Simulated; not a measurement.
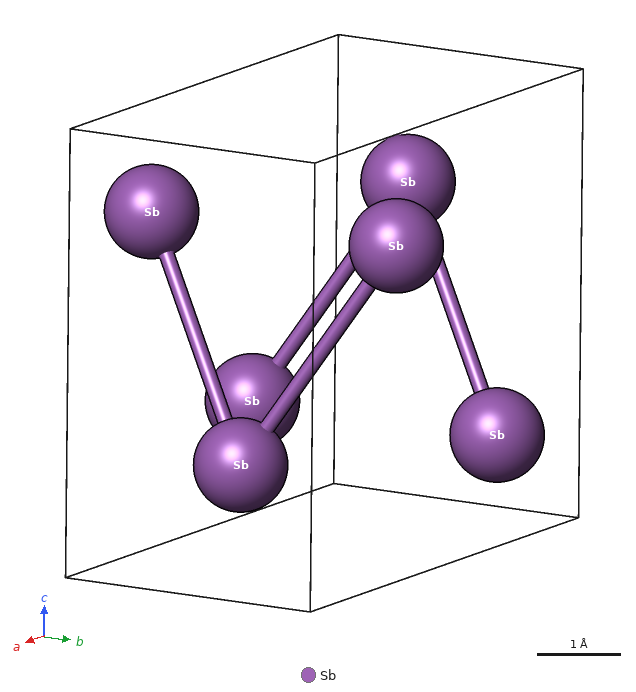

Ball-and-stick representation of a periodic structure, projected from a general direction. One conventional unit cell is framed, with atoms on its boundary repeated.

Pairs joined by sticks: Sb–Sb up to 3.39 Å (cut-off distances).

> How many atoms does the box hold, once sharing is allowed for?

4 (antimony), counting shared atoms by their share.

> What kind of lattice is this?

Base-centred monoclinic.

> Name the space group.

C2/m (No. 12), with Sb on 4i.

The cell started as a structure as deposited in the Crystallography Open Database. The cell was then strained or its atoms displaced on purpose. It was the input of a calculation with the program.

The PBE single point behind this (2 atoms in its input) took 9.5 s (wall time) on one thread (processor not recorded). The program was a development build.
